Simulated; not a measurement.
## Geometry relaxation, with input and output: GaAs (part 2 of 2)

The same run, continued: GaAs (4 atoms in the cell); DFT LDA, scalar-relativistic, plane waves, PAW, no spin polarisation; cutoff 420 eV, 12×12×6 k-mesh, fixed occupations. The structure derives from a Materials Project entry. It belongs to a series of runs on one base structure; here: relaxed at 35 GPa.

Geometry of the input (Å; fractional positions):
```
3.7288  0.0000  0.0000
-1.8644  3.2293  0.0000
0.0000  0.0000  6.1817
Ga 0.3333  0.6667  1.0010
Ga 0.6667  0.3333  0.5010
As 0.3333  0.6667  0.3730
As 0.6667  0.3333  0.8730
```

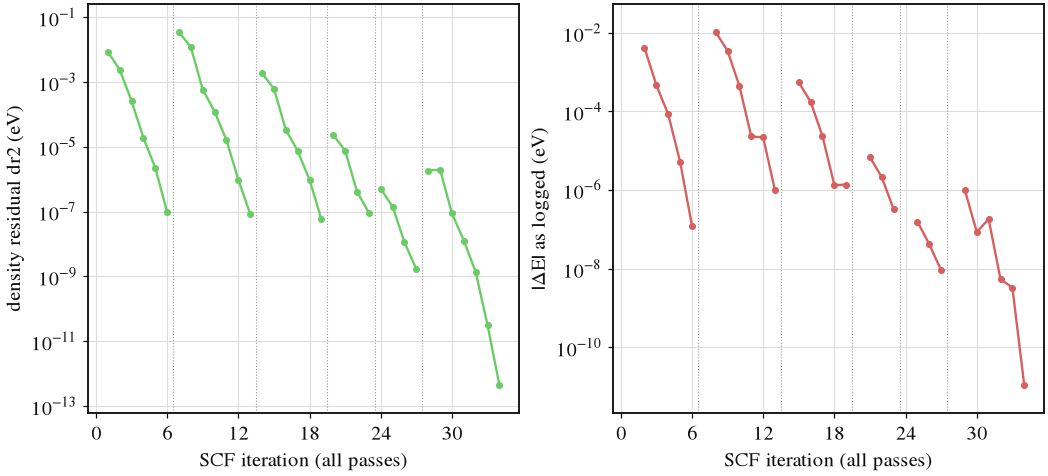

**Figure 1.** Convergence of the self-consistent field: density residual dr2 and size of the energy change against the SCF iteration. The dotted lines part the SCF passes of the relaxation: geometry steps, rejected trials and re-solves on a re-selected basis. The 6 passes take 4 to 7 iterations each, 34 in all.

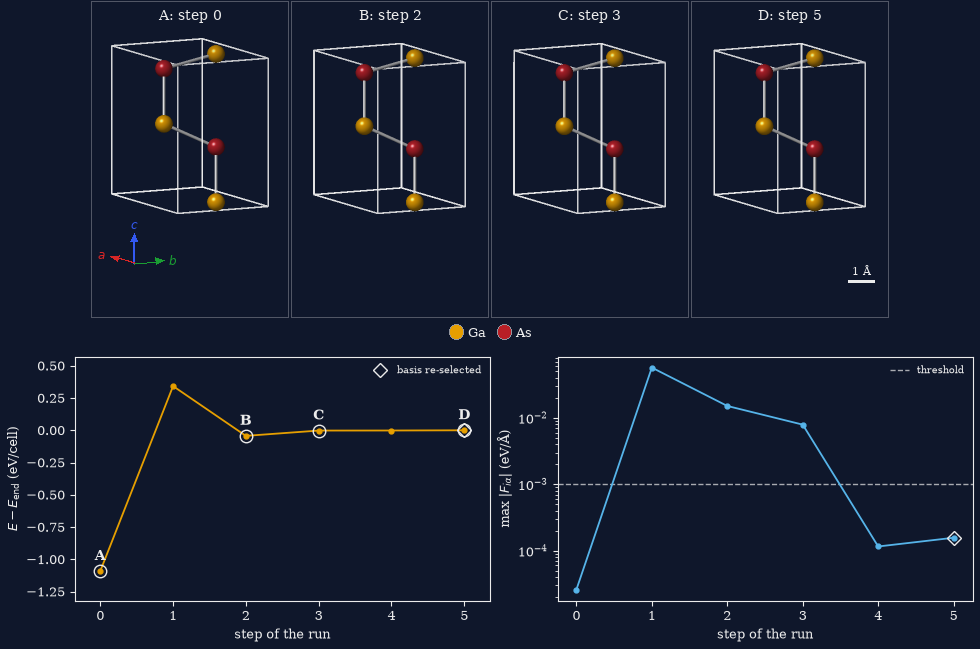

**Figure 2.** Frames of the relaxation (ball-and-stick view of the cell of the calculation, seen at an oblique angle) above the curves, on which the letters mark them (the first geometry is step 0 here and step 1 in the log).

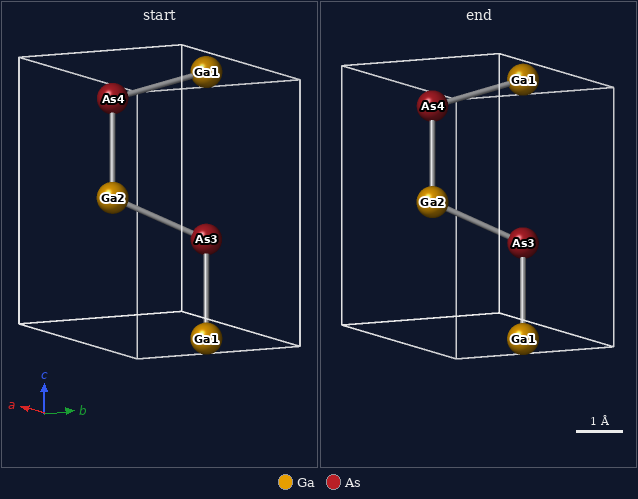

**Figure 3.** Before (left) and after (right) the relaxation, at one scale (ball-and-stick view of the cell of the calculation, seen at an oblique angle). The largest moves relative to the cell, 0.006 Å, are those of Ga1, Ga2, As3 and As4. Largest moves by element: Ga 0.006 Å, As 0.006 Å. The volume changes by −9.1 %, with a = b 3.729 → 3.605 Å (−3.3 %), c 6.182 → 6.013 Å (−2.7 %). Among the contacts that change: Ga1–As3 2.300 → 2.225 Å, Ga1–As4 2.294 → 2.223 Å. The space group stays P6_3mc (No. 186). The energy rises by 1.090 eV per cell of the calculation in 4 geometry steps. With the target pressure of 35 GPa, the enthalpy E + pV changes by −0.388 eV per cell of the calculation. The pressure goes from 17.99 to 34.98 GPa. A last SCF at the same geometry on a re-selected plane-wave basis shifts the energy by +1.7 meV per cell of the calculation. (Atoms are counted from 1 in the order of the input.)

```
basis re-selected at this cell: Δ(F+E_penalty+E_count) = +1.717e-3 eV, ΔP = -0.017 GPa vs the last step (what re-selecting the basis moved, of the pressure what is left beyond the Pulay correction that the steps carried, after the strain that the cell walked since its last selection, with what the two solves' SCF thresholds leave and, on support functions, any second-order correction that the steps lacked; it is no measure of the basis error at this ecutwfc). This SCF's stress stands 1.77e-2 GPa from its target on what of the cell is left free (relax.cell.stress_tol is 2.00e-2 GPa) and its largest allowed force component is 1.57e-4 eV/Å (relax.f_tol is 1.00e-3 eV/Å): within both
SCF converged after 7 iterations
Free energy (F): -16960.810187 eV
Harris-Foulkes:  -16960.810187 eV  (|F-HF|=3.64e-12)
Internal energy: -16960.810187 eV  (E = F + TS)
E sigma→0 (E₀):  -16960.810187 eV
Fermi energy:    12.677539 eV
--- Per-component energies (eV) ---
  E_band       = -437.288257
  E_kinetic    = 460.020459
  E_local      = -6992.744133  (includes V_loc(G=0)·N_el)
  E_nonlocal   = -477.899281
  E_hartree    = 3614.878894
  E_xc         = -306.592342
  E_vxc        = -290.479188  (∫ρ·V_xc dr)
  E_paw        = -7329.075177  (= ΣΔE_a)
  E_vpaw       = -365.943802  (= ΣTr[D̂ρ^β])
  E_aug_tail   = -0.000166  (compensation charges beyond the density's cutoff)
  E_ewald      = -5937.005861
  E_core_change = 7.607420  (= ΣΔE_core)
  E_smearing   = -0.000000  (= −TS)
  E_closure    = 0.000000  (closes the sum)
  Σ components = -16960.810187   (vs F -16960.810187, Δ=0.00e0)
--- Forces (eV/Å), atoms counted from 1 ---
  atom   1  Ga     0.00000000     0.00000000     0.00015661
  atom   2  Ga     0.00000000    -0.00000000     0.00015661
  atom   3  As    -0.00000000     0.00000000    -0.00015661
  atom   4  As     0.00000000    -0.00000000    -0.00015661
  max |Σ_I F_I| component: 3.36e-9 eV/Å
--- Stress (GPa, compression-positive) ---
       34.982333      -0.000000      -0.000000
       -0.000000      34.982333       0.000000
       -0.000000       0.000000      34.982993
  P = ⅓ Tr σ = 34.9826 GPa (349.826 kbar)
--- Band table (eV; the first three rows and the last of 76) ---
  k-point 0: bands = ["-23.4058", "-23.4053", "-23.3973", "-23.3973", "-23.3962", "-23.3962", "-23.3738", "-23.3738", "-23.3714", "-23.3714", "-3.5452", "-3.3130", "-3.2938", "-3.2938", "-3.2606", "-3.2606", "-3.1412", "-3.1412", "-3.1124", "-3.1124", "-2.8287", "-0.0567", "3.7323", "10.8512", "10.8512", "12.1851", "12.6775", "12.6775", "14.1028", "15.0649", "15.9692", "15.9692", "16.5526", "18.4402"]
  k-point 1: bands = ["-23.4057", "-23.4053", "-23.3973", "-23.3973", "-23.3963", "-23.3963", "-23.3737", "-23.3737", "-23.3716", "-23.3716", "-3.5357", "-3.3494", "-3.2922", "-3.2922", "-3.2634", "-3.2634", "-3.1388", "-3.1388", "-3.1138", "-3.1138", "-2.6920", "-0.4090", "4.2906", "10.9429", "10.9429", "11.0345", "12.5025", "12.5025", "14.1980", "16.0179", "16.1053", "16.1053", "16.4223", "18.1732"]
  k-point 2: bands = ["-23.4056", "-23.4054", "-23.3971", "-23.3971", "-23.3965", "-23.3965", "-23.3732", "-23.3732", "-23.3720", "-23.3720", "-3.5084", "-3.4113", "-3.2873", "-3.2873", "-3.2707", "-3.2707", "-3.1324", "-3.1324", "-3.1180", "-3.1180", "-2.3312", "-1.1076", "5.6009", "9.1471", "11.2078", "11.2078", "12.0860", "12.0860", "14.4827", "15.5581", "16.4659", "16.4659", "17.5936", "17.5936"]
  k-point 75: bands = ["-23.4031", "-23.4031", "-23.3960", "-23.3960", "-23.3959", "-23.3959", "-23.3714", "-23.3714", "-23.3712", "-23.3712", "-3.5525", "-3.5525", "-3.2308", "-3.2308", "-3.2282", "-3.2282", "-3.1372", "-3.1372", "-3.1361", "-3.1361", "0.9719", "0.9719", "4.1859", "4.1859", "6.9079", "6.9079", "9.9555", "9.9555", "14.7737", "14.7737", "16.8896", "16.8896", "20.0199", "20.0199"]
--- Relaxed structure (5 steps of the walk, 5 accepted, 1 SCFs on fresh bases) ---
  F+E_penalty+E_count = -16960.81018710 eV   max|allowed force component| = 1.566e-4 eV/Å   (the final SCF, on the basis selected at the relaxed cell)
  cell:  # Å, volume = 67.6751 Å³
    - [3.6048660662884995, 8.962821637140622e-34, -3.3215383397610225e-17]
    - [-1.8024330331442497, 3.121905590646319, 1.6607691698805116e-17]
    - [-5.5064759080899103e-17, -3.045432742414166e-33, 6.013398466048435]
  atoms:
    - { symbol: Ga, position: [0.33333333333333326, 0.6666666666666665, 1.0019749185988869] }
    - { symbol: Ga, position: [0.6666666666666665, 0.33333333333333326, 0.5019749185988871] }
    - { symbol: As, position: [0.33333333333333326, 0.6666666666666665, 0.37202508140111273] }
    - { symbol: As, position: [0.6666666666666665, 0.33333333333333326, 0.8720250814011128] }
```

Trajectory as extended XYZ (Å, eV, eV/Å), 6 frames, from step=1 to step=6:
```
4
Lattice="3.7288 0.0000 0.0000 -1.8644 3.2293 0.0000 0.0000 0.0000 6.1817" Properties=species:S:1:pos:R:3:forces:R:3 step=1 energy=-16961.90145 pressure_GPa=17.99
Ga    0.0000    2.1528    6.1879    0.0000   0.0000   0.0000
Ga    1.8644    1.0764    3.0970    0.0000   0.0000   0.0000
As    0.0000    2.1528    2.3058    0.0000   0.0000   0.0000
As    1.8644    1.0764    5.3966    0.0000   0.0000   0.0000
4
Lattice="3.5792 0.0000 0.0000 -1.7896 3.0997 0.0000 0.0000 0.0000 5.9668" Properties=species:S:1:pos:R:3:forces:R:3 step=2 energy=-16960.46778 pressure_GPa=39.88
Ga    0.0000    2.0665    5.9771    0.0000   0.0000   0.0572
Ga    1.7896    1.0332    2.9937    0.0000   0.0000   0.0572
As    0.0000    2.0665    2.2212    0.0000   0.0000  -0.0572
As    1.7896    1.0332    5.2046    0.0000   0.0000  -0.0572
4
Lattice="3.6088 0.0000 0.0000 -1.8044 3.1253 0.0000 0.0000 0.0000 6.0174" Properties=species:S:1:pos:R:3:forces:R:3 step=3 energy=-16960.85336 pressure_GPa=34.41
Ga    0.0000    2.0835    6.0285    0.0000   0.0000   0.0151
Ga    1.8044    1.0418    3.0198    0.0000   0.0000   0.0151
As    0.0000    2.0835    2.2394    0.0000   0.0000  -0.0151
As    1.8044    1.0418    5.2481    0.0000   0.0000  -0.0151
4
Lattice="3.6052 0.0000 0.0000 -1.8026 3.1222 0.0000 0.0000 0.0000 6.0124" Properties=species:S:1:pos:R:3:forces:R:3 step=4 energy=-16960.81232 pressure_GPa=34.99
Ga    0.0000    2.0815    6.0244    0.0000   0.0000  -0.0079
Ga    1.8026    1.0407    3.0181    0.0000   0.0000  -0.0079
As    0.0000    2.0815    2.2367    0.0000   0.0000   0.0079
As    1.8026    1.0407    5.2429    0.0000   0.0000   0.0079
4
Lattice="3.6049 0.0000 0.0000 -1.8024 3.1219 0.0000 0.0000 0.0000 6.0134" Properties=species:S:1:pos:R:3:forces:R:3 step=5 energy=-16960.81190 pressure_GPa=35.00
Ga    0.0000    2.0813    6.0253    0.0000   0.0000   0.0001
Ga    1.8024    1.0406    3.0186    0.0000   0.0000   0.0001
As    0.0000    2.0813    2.2371    0.0000   0.0000  -0.0001
As    1.8024    1.0406    5.2438    0.0000   0.0000  -0.0001
4
Lattice="3.6049 0.0000 0.0000 -1.8024 3.1219 0.0000 0.0000 0.0000 6.0134" Properties=species:S:1:pos:R:3:forces:R:3 step=6 energy=-16960.81019 pressure_GPa=34.98
Ga    0.0000    2.0813    6.0253    0.0000   0.0000   0.0002
Ga    1.8024    1.0406    3.0186    0.0000   0.0000   0.0002
As    0.0000    2.0813    2.2371    0.0000   0.0000  -0.0002
As    1.8024    1.0406    5.2438    0.0000   0.0000  -0.0002
```

Time and hardware: the LDA cell relaxation behind this (4 atoms in its input) took 1.9 min on one thread of Arm Neoverse V1, with a peak memory of 0.41 GiB. Launch command: `dft run input.yaml --threads 1 --pin off --max-ram 3072MiB --backend cpu --events-out ev --progress --plain --runs-dir out`. The host was shared, so the time is rough. The program was a development build.
